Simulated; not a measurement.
Consider this structure.

```
Ta
1.0
     2.97540    0.00000    0.00000
     0.00000    2.97540    0.00000
     0.00000    0.00000    8.66571
Ta
4
Direct
  0.50000 0.00000 0.36418
  0.00000 0.50000 0.63582
  0.50000 0.00000 0.87861
  0.00000 0.50000 0.12139
```

Question: Summarise the structure in words.

Answer: The element is tantalum. The atoms follow space group P4/nmm (No. 129); the Bravais lattice is primitive tetragonal. The cell holds four atoms. Ta is linked to twelve Ta in a distorted cuboctahedral arrangement at 2.98 to 3.16 Å. The bonds build a three-dimensional framework.

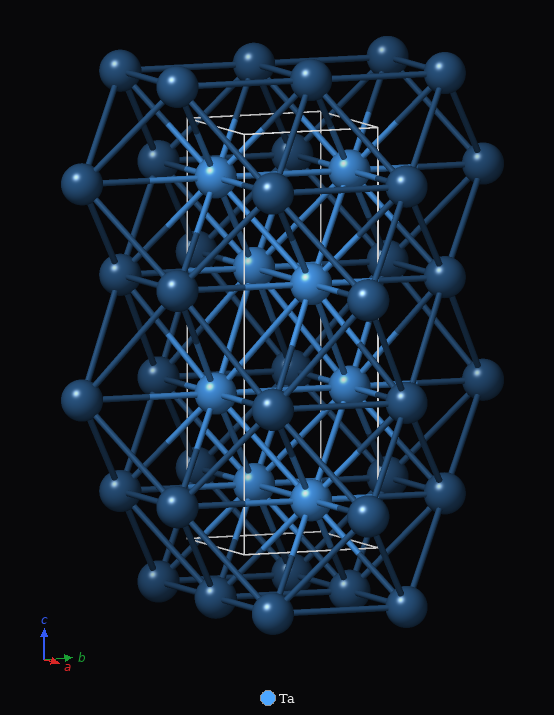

An orthographic ball-and-stick view of the structure, slightly off an axis. The wireframe shows the conventional unit cell. Atoms of adjacent cells appear where they bond to atoms in the box, in fainter colours.

The initial geometry was a structure as deposited in the Crystallography Open Database. The crystal was then opened or pressed together across a cut. It went into a calculation with the program.

At this level of theory the run's own cell isn't at rest (stretched, at -5 GPa and forces up to 0.8 eV/Å), so its distances can differ from those at equilibrium, the more so the softer the solid.

Time and hardware: the r2SCAN single point behind this (4 atoms in its input) took 59 s of wall time on 2 threads of Intel Xeon at 2.5 GHz (Skylake/Cascade Lake), with a peak memory of 0.94 GiB. The command was `dft run input.yaml --threads 2 --pin off --max-ram 5120MiB --backend cpu --events-out ev --progress --plain --runs-dir out`. The host was shared, so the time is rough. The program was a development build.
